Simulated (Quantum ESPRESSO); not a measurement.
**Projected density-of-states run of Ru (part 2 of 2)**

Continued. System: Ru (P6₃/mmc, 2 atoms in the cell). Method: Kohn-Sham DFT of a periodic cell, LDA, spin-orbit coupling, PseudoDojo 0.4 FR PBEsol standard, no spin polarisation (Quantum ESPRESSO 7.5); cutoff 1142.88 eV, 9×9×5 k-mesh, Gaussian smearing of 0.136 eV. The structure derives from an entry of the Crystallography Open Database.

Geometry of the input (Å; fractional positions):
```
2.7058  0.0000  0.0000
-1.3529  2.3433  0.0000
0.0000  0.0000  4.2819
Ru 0.6667  0.3333  0.7500
Ru 0.3333  0.6667  0.2500
```

What the program printed, continued:
```
   -49.4384 -49.4384 -49.2962 -49.2962 -21.7899 -21.7899 -21.4750 -21.4750
   -18.5815 -18.5815 -18.1536 -18.1536 -18.0927 -18.0927 -17.9036 -17.9036
    16.9699  16.9699  18.2496  18.2496  19.7499  19.7499  19.9979  19.9979
    20.7299  20.7299  21.2676  21.2676  21.6191  21.6191  22.1080  22.1080
    22.8024  22.8024  22.8678  22.8678  24.8685  24.8685  27.8109  27.8109
    35.5415  35.5415  39.4257  39.4257  40.8675  40.8675  41.3005  41.3005

          k = 0.1111 0.1925 0.2528 (  2397 PWs)   bands (ev):

   -49.3948 -49.3948 -49.3405 -49.3405 -21.6909 -21.6909 -21.5705 -21.5705
   -18.4352 -18.4352 -18.2493 -18.2493 -18.0771 -18.0771 -17.9821 -17.9821
    17.8123  17.8123  18.6120  18.6120  19.2711  19.2711  19.7989  19.7989
    20.3314  20.3314  21.0297  21.0297  21.4083  21.4083  21.7491  21.7491
    23.5477  23.5477  23.9733  23.9733  24.4150  24.4150  25.7080  25.7080
    38.4551  38.4551  39.2887  39.2887  40.7698  40.7698  41.7596  41.7596

          k = 0.1111 0.3208 0.0000 (  2376 PWs)   bands (ev):

   -49.4015 -49.4015 -49.2648 -49.2648 -21.8455 -21.8455 -21.5637 -21.5637
   -18.6229 -18.6229 -18.3058 -18.3058 -18.2332 -18.2332 -17.9499 -17.9499
    17.7895  17.7895  18.2989  18.2989  19.1703  19.1703  19.4923  19.4923
    20.6515  20.6515  21.1241  21.1241  21.9010  21.9010  22.7311  22.7311
    23.3638  23.3638  24.1825  24.1825  25.1377  25.1377  32.0771  32.0771
    33.4013  33.4013  36.6919  36.6919  38.3782  38.3782  40.0990  40.0990

          k = 0.1111 0.3208 0.1264 (  2384 PWs)   bands (ev):

   -49.3886 -49.3886 -49.2780 -49.2780 -21.8206 -21.8206 -21.5924 -21.5924
   -18.5948 -18.5948 -18.3080 -18.3080 -18.2376 -18.2376 -17.9683 -17.9683
    17.7795  17.7795  18.5377  18.5377  19.0495  19.0495  19.6889  19.6889
    20.5555  20.5555  21.2784  21.2784  21.6286  21.6286  22.8170  22.8170
    23.7277  23.7277  23.8591  23.8591  25.0925  25.0925  29.5202  29.5202
    35.7691  35.7691  37.3229  37.3229  38.9036  38.9036  40.1274  40.1274

          k = 0.1111 0.3208 0.2528 (  2392 PWs)   bands (ev):

   -49.3546 -49.3546 -49.3123 -49.3123 -21.7532 -21.7532 -21.6657 -21.6657
   -18.5237 -18.5237 -18.3919 -18.3919 -18.1579 -18.1579 -18.0302 -18.0302
    17.9762  17.9762  18.4931  18.4931  19.1916  19.1916  19.9294  19.9294
    20.4544  20.4544  21.0530  21.0530  21.7195  21.7195  22.5189  22.5189
    24.1821  24.1821  24.4839  24.4839  24.9037  24.9037  26.7504  26.7504
    37.7616  37.7616  39.0587  39.0587  39.4248  39.4248  40.3544  40.3544

          k = 0.1111 0.4491 0.0000 (  2379 PWs)   bands (ev):

   -49.3476 -49.3476 -49.2588 -49.2588 -21.8533 -21.8533 -21.6896 -21.6896
   -18.5966 -18.5966 -18.4386 -18.4386 -18.3656 -18.3656 -18.0349 -18.0349
    17.7915  17.7915  18.2384  18.2384  18.2999  18.2999  20.4091  20.4091
    20.5183  20.5183  21.4547  21.4547  21.6668  21.6668  23.9927  23.9927
    24.6157  24.6157  25.2299  25.2299  26.1342  26.1342  32.4397  32.4397
    34.1761  34.1761  34.6267  34.6267  36.2214  36.2214  38.8066  38.8066

          k = 0.1111 0.4491 0.1264 (  2368 PWs)   bands (ev):

   -49.3391 -49.3391 -49.2673 -49.2673 -21.8421 -21.8421 -21.7092 -21.7092
   -18.6113 -18.6113 -18.4727 -18.4727 -18.3014 -18.3014 -18.0385 -18.0385
    17.5989  17.5989  18.0460  18.0460  19.1354  19.1354  19.5785  19.5785
    20.6248  20.6248  21.6500  21.6500  22.2918  22.2918  23.8209  23.8209
    24.5188  24.5188  24.9013  24.9013  26.2108  26.2108  30.5263  30.5263
    34.1319  34.1319  36.3754  36.3754  37.0420  37.0420  38.7780  38.7781

          k = 0.1111 0.4491 0.2528 (  2380 PWs)   bands (ev):

   -49.3169 -49.3169 -49.2895 -49.2895 -21.8084 -21.8084 -21.7566 -21.7566
   -18.6229 -18.6229 -18.5183 -18.5183 -18.1956 -18.1956 -18.0678 -18.0678
    17.5705  17.5705  18.0793  18.0793  18.9173  18.9173  19.5907  19.5907
    21.0960  21.0960  22.0138  22.0138  22.6181  22.6181  22.9040  22.9040
    24.5902  24.5902  25.2666  25.2666  26.3649  26.3649  27.9428  27.9428
    35.1066  35.1066  36.3409  36.3409  38.9147  38.9147  39.6298  39.6298

          k = 0.1111 0.5774 0.0000 (  2378 PWs)   bands (ev):

   -49.3213 -49.3213 -49.2613 -49.2613 -21.8454 -21.8454 -21.7524 -21.7524
   -18.5557 -18.5557 -18.5393 -18.5393 -18.3890 -18.3890 -18.0754 -18.0754
    17.5867  17.5867  17.9129  17.9129  18.2978  18.2978  20.3508  20.3508
    21.1615  21.1615  21.2653  21.2653  21.9621  21.9621  24.9020  24.9020
    24.9847  24.9847  25.2732  25.2732  27.9606  27.9606  29.8893  29.8893
    34.7219  34.7219  35.2224  35.2224  36.0206  36.0206  38.2487  38.2487

          k = 0.1111 0.5774 0.1264 (  2364 PWs)   bands (ev):

   -49.3155 -49.3155 -49.2670 -49.2670 -21.8420 -21.8420 -21.7661 -21.7661
   -18.6106 -18.6106 -18.5519 -18.5519 -18.3093 -18.3093 -18.0723 -18.0723
    17.4158  17.4158  17.7874  17.7874  19.1745  19.1745  19.5932  19.5932
    20.3964  20.3964  22.1177  22.1177  22.7112  22.7112  24.3946  24.3946
    24.8875  24.8875  25.2336  25.2336  27.6710  27.6710  29.5753  29.5753
    34.4268  34.4268  35.0302  35.0302  36.1886  36.1886  38.7449  38.7449

          k = 0.1111 0.5774 0.2528 (  2371 PWs)   bands (ev):

   -49.3005 -49.3005 -49.2820 -49.2820 -21.8278 -21.8278 -21.7968 -21.7968
   -18.6654 -18.6654 -18.5680 -18.5680 -18.2030 -18.2030 -18.0830 -18.0830
    17.3899  17.3899  17.9119  17.9119  18.8056  18.8056  19.4046  19.4046
    21.0312  21.0312  22.5657  22.5657  22.9977  22.9977  23.6151  23.6151
    24.8360  24.8360  25.2053  25.2053  27.6142  27.6142  28.6578  28.6578
    34.0612  34.0612  34.2177  34.2177  38.2810  38.2810  39.6062  39.6062

          k = 0.2222 0.3849 0.0000 (  2377 PWs)   bands (ev):

   -49.3521 -49.3521 -49.2587 -49.2587 -21.8530 -21.8530 -21.6733 -21.6733
   -18.5804 -18.5804 -18.4341 -18.4341 -18.3470 -18.3470 -18.0628 -18.0628
    18.3990  18.3990  18.5677  18.5677  18.8160  18.8160  19.2389  19.2389
    20.2977  20.2977  21.4682  21.4682  21.5920  21.5920  23.1957  23.1957
    24.6546  24.6546  25.0669  25.0669  26.1754  26.1754  33.7277  33.7277
    34.4598  34.4598  34.5753  34.5753  34.9773  34.9773  39.5248  39.5248

          k = 0.2222 0.3849 0.1264 (  2378 PWs)   bands (ev):

   -49.3432 -49.3432 -49.2676 -49.2676 -21.8399 -21.8399 -21.6942 -21.6942
   -18.6028 -18.6028 -18.4339 -18.4339 -18.3172 -18.3172 -18.0595 -18.0595
    18.2561  18.2561  18.5284  18.5284  19.0010  19.0010  19.3073  19.3073
    20.8577  20.8577  21.1024  21.1024  21.4609  21.4609  23.2728  23.2728
    24.3007  24.3007  24.9741  24.9741  26.4644  26.4644  30.9820  30.9820
    35.0386  35.0386  35.5622  35.5622  37.2378  37.2378  39.3068  39.3068

          k = 0.2222 0.3849 0.2528 (  2386 PWs)   bands (ev):

   -49.3199 -49.3199 -49.2910 -49.2910 -21.8019 -21.8019 -21.7448 -21.7448
   -18.6226 -18.6226 -18.4672 -18.4672 -18.2340 -18.2340 -18.0718 -18.0718
    18.1766  18.1766  18.2384  18.2384  19.4746  19.4746  20.1411  20.1411
    20.3349  20.3349  20.8845  20.8845  21.6078  21.6078  22.5758  22.5758
    24.6544  24.6544  25.3207  25.3207  26.7943  26.7943  28.2262  28.2262
    36.5616  36.5616  36.8827  36.8827  38.3723  38.3724  38.8552  38.8552

          k = 0.2222 0.5132 0.0000 (  2379 PWs)   bands (ev):

   -49.3108 -49.3108 -49.2636 -49.2636 -21.8422 -21.8422 -21.7609 -21.7609
   -18.5444 -18.5444 -18.5039 -18.5039 -18.4092 -18.4092 -18.1690 -18.1690
    17.9376  17.9376  18.4675  18.4675  18.8482  18.8482  20.1024  20.1024
    20.3119  20.3119  21.0698  21.0698  22.0569  22.0569  24.0742  24.0742
    24.9900  24.9900  25.0387  25.0387  28.3269  28.3269  31.1617  31.1617
    33.1422  33.1422  35.5211  35.5211  36.8942  36.8942  39.0993  39.0993

          k = 0.2222 0.5132 0.1264 (  2380 PWs)   bands (ev):

   -49.3062 -49.3062 -49.2681 -49.2681 -21.8398 -21.8398 -21.7735 -21.7735
   -18.6256 -18.6256 -18.5004 -18.5004 -18.3426 -18.3426 -18.1423 -18.1423
    17.9177  17.9177  18.6634  18.6634  19.0595  19.0595  19.4823  19.4823
    20.4685  20.4685  21.3030  21.3030  22.0921  22.0921  23.9784  23.9784
    24.2993  24.2993  25.1956  25.1956  28.6205  28.6205  31.0488  31.0488
    33.8699  33.8699  34.5061  34.5061  36.7951  36.7951  39.0218  39.0218

          k = 0.2222 0.5132 0.2528 (  2367 PWs)   bands (ev):

   -49.2944 -49.2944 -49.2798 -49.2798 -21.8299 -21.8299 -21.7998 -21.7998
   -18.6956 -18.6956 -18.5127 -18.5127 -18.2764 -18.2764 -18.1009 -18.1009
    18.0336  18.0336  18.5061  18.5061  19.1970  19.1970  19.7809  19.7809
    20.3642  20.3642  21.2647  21.2647  22.2657  22.2657  22.7614  22.7614
    24.6227  24.6227  25.1865  25.1865  29.2245  29.2245  30.2037  30.2037
    34.3199  34.3199  35.4319  35.4319  35.8737  35.8737  37.6768  37.6768

          k = 0.3333 0.5774 0.0000 (  2400 PWs)   bands (ev):

   -49.2809 -49.2809 -49.2809 -49.2809 -21.8135 -21.8135 -21.8112 -21.8112
   -18.5523 -18.5523 -18.5048 -18.5048 -18.3571 -18.3571 -18.2913 -18.2913
    17.8302  17.8302  19.0886  19.0886  19.1100  19.1100  19.6463  19.6463
    20.5322  20.5322  20.6413  20.6413  22.3630  22.3630  24.4066  24.4066
    24.5473  24.5473  24.9263  24.9263  30.4981  30.4981  30.6015  30.6015
    30.6748  30.6748  37.4153  37.4153  38.9695  38.9695  39.2213  39.2213

          k = 0.3333 0.5774 0.1264 (  2376 PWs)   bands (ev):

   -49.2808 -49.2808 -49.2808 -49.2808 -21.8207 -21.8207 -21.8147 -21.8147
   -18.6430 -18.6430 -18.4909 -18.4909 -18.3440 -18.3440 -18.2107 -18.2107
    18.1420  18.1420  18.9391  18.9391  18.9838  18.9838  19.6759  19.6759
    20.6073  20.6073  20.6381  20.6381  22.2507  22.2507  24.0149  24.0149
    24.5476  24.5476  24.6134  24.6134  30.9007  30.9007  30.9827  30.9827
    31.5011  31.5011  36.4348  36.4348  36.8019  36.8019  36.9577  36.9577

          k = 0.3333 0.5774 0.2528 (  2349 PWs)   bands (ev):

   -49.2807 -49.2807 -49.2807 -49.2807 -21.8358 -21.8358 -21.8167 -21.8167
   -18.7249 -18.7249 -18.4973 -18.4973 -18.3229 -18.3229 -18.1162 -18.1162
    18.7196  18.7196  18.7817  18.7817  18.9216  18.9216  19.5700  19.5700
    20.6604  20.6604  20.7265  20.7265  22.1114  22.1114  22.6608  22.6608
    24.6751  24.6751  24.7071  24.7071  31.6290  31.6290  31.7449  31.7449
    33.3187  33.3187  34.9844  34.9844  35.1012  35.1012  35.2084  35.2084

     the Fermi energy is    23.5578 ev

!    total energy              =    -403.99584092 Ry
     estimated scf accuracy    <          7.4E-11 Ry
     smearing contrib. (-TS)   =      -0.00104691 Ry
     internal energy E=F+TS    =    -403.99479401 Ry

     The total energy is F=E-TS. E is the sum of the following terms:
     one-electron contribution =     -64.57030545 Ry
     hartree contribution      =      56.34273722 Ry
     xc contribution           =     -67.78281288 Ry
     ewald contribution        =    -327.98441289 Ry

     convergence has been achieved in   8 iterations

     Forces acting on atoms (cartesian axes, Ry/au):

     atom    1 type  1   force =     0.00000000    0.00000000    0.00000000
     atom    2 type  1   force =     0.00000000   -0.00000000    0.00000000

     Total force =     0.000000     Total SCF correction =     0.000000

     Computing stress (Cartesian axis) and pressure

          total   stress  (Ry/bohr**3)                   (kbar)     P=     -105.28
  -0.00069786   0.00000000   0.00000000         -102.66        0.00        0.00
   0.00000000  -0.00069786   0.00000000            0.00     -102.66        0.00
   0.00000000  -0.00000000  -0.00075133            0.00       -0.00     -110.52

=------------------------------------------------------------------------------=
   JOB DONE.
=------------------------------------------------------------------------------=
```

File nscf.out:
```
This program is part of the open-source Quantum ESPRESSO suite
     for quantum simulation of materials; please cite
         "P. Giannozzi et al., J. Phys.:Condens. Matter 21 395502 (2009);
         "P. Giannozzi et al., J. Phys.:Condens. Matter 29 465901 (2017);
         "P. Giannozzi et al., J. Chem. Phys. 152 154105 (2020);
          URL
     in publications or presentations arising from this work. More details at

     IMPORTANT: XC functional enforced from input :
     Exchange-correlation= PZ
                           (   1   1   0   0   0   0   0)
     Any further DFT definition will be discarded
     Please, verify this is what you really want

     Atomic positions and unit cell read from directory:
     ./tmp/pwscf.save/

     [opt_tetra]  Optimized tetrahedron method is used.

     G-vector sticks info
     --------------------
     sticks:   dense  smooth     PW     G-vecs:    dense   smooth      PW
     Sum         595     595    187                18953    18953    3115

     Using Slab Decomposition

     bravais-lattice index     =            4
     lattice parameter (alat)  =       5.1132  a.u.
     unit-cell volume          =     183.2125 (a.u.)^3
     number of atoms/cell      =            2
     number of atomic types    =            1
     number of electrons       =        32.00
     number of Kohn-Sham states=           48
     kinetic-energy cutoff     =      84.0000  Ry
     charge density cutoff     =     336.0000  Ry
     Exchange-correlation= PZ
                           (   1   1   0   0   0   0   0)
     Non magnetic calculation with spin-orbit

     celldm(1)=   5.113221  celldm(2)=   0.000000  celldm(3)=   1.582489
     celldm(4)=   0.000000  celldm(5)=   0.000000  celldm(6)=   0.000000

     crystal axes: (cart. coord. in units of alat)
               a(1) = (   1.000000   0.000000   0.000000 )
               a(2) = (  -0.500000   0.866025   0.000000 )
               a(3) = (   0.000000   0.000000   1.582489 )

     reciprocal axes: (cart. coord. in units 2 pi/alat)
               b(1) = (  1.000000  0.577350 -0.000000 )
               b(2) = (  0.000000  1.154701  0.000000 )
               b(3) = (  0.000000 -0.000000  0.631916 )

     PseudoPot. # 1 for Ru read from file:
     Ru.upf
     Pseudo is Norm-conserving + core correction, Zval = 16.0
     Generated using ONCVPSP code by D. R. Hamann
     Using radial grid of 1584 points, 10 beta functions with:
                l(1) =   0
                l(2) =   0
                l(3) =   1
                l(4) =   1
                l(5) =   1
                l(6) =   1
                l(7) =   2
                l(8) =   2
                l(9) =   2
               l(10) =   2

     atomic species   valence    mass     pseudopotential
     Ru               16.00   101.07000     Ru( 1.00)

     24 Sym. Ops., with inversion, found (12 have fractional translation)

   Cartesian axes

     site n.     atom                  positions (alat units)
         1        Ru     tau(   1) = (   0.5000000   0.2886751   1.1868671  )
         2        Ru     tau(   2) = (   0.0000000   0.5773503   0.3956224  )

     number of k points=   120 (tetrahedron method)

     Number of k-points >= 100: set verbosity='high' to print them.

     Dense  grid:    18953 G-vectors     FFT dimensions: (  30,  30,  48)

     The potential is recalculated from file :
     ./tmp/pwscf.save/charge-density

     Starting wfcs are   40 randomized atomic wfcs +    8 random wfcs

     Band Structure Calculation
     Davidson diagonalization with overlap

     ethr =  3.13E-11,  avg # of iterations = 29.4

     End of band structure calculation

     Number of k-points >= 100: set verbosity='high' to print the bands.

     the Fermi energy is    23.4718 ev
     (compare with:    23.5578 eV, computed in scf)

=------------------------------------------------------------------------------=
   JOB DONE.
=------------------------------------------------------------------------------=
```

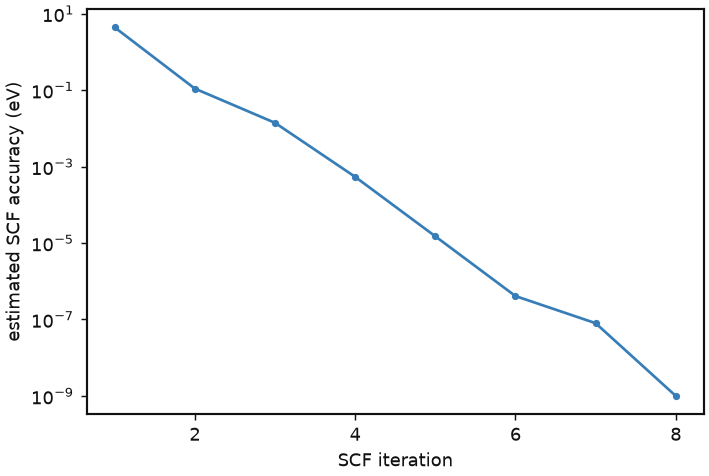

Figure 1. Convergence of the self-consistent field: estimated SCF accuracy against the iteration. The field takes 8 iterations in all.

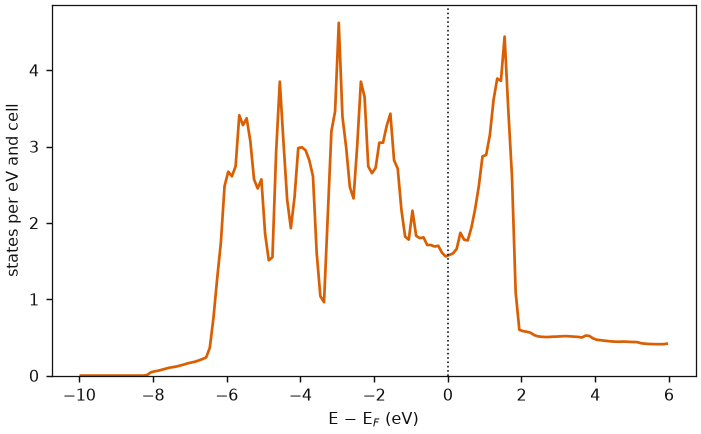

Figure 2. Density of states from the levels on the mesh of the run, whose fine structure reflects that mesh, with energies from the Fermi level of the run. At the top of the window the curve may fall because the computed bands end.

Summary:

| quantity | value |
| --- | --- |
| outcome | converged |
| space group (tolerance 0.01 Å) | P6₃/mmc (194) |
| electrons treated | 32 |
| free energy | −5496.6434 eV |
| Fermi energy | 23.558 eV |
| gap on the k-point mesh | none (metallic) |
| pressure | −10.53 GPa |
| largest force (length of the vector) | under 0.001 eV/Å |
| hardware | 1 thread of AMD EPYC (Zen 3), 24 GiB of memory available, shared host |
| wall time | 3.7 min |
| peak memory | 0.47 GiB |

Notes:

Further notes kept with the run: potentials made for another functional. Points of doubt noted for this run: potentials made for another functional. The cell is under a tension of 10.5 GPa at this level, so it is not at its volume of zero pressure.
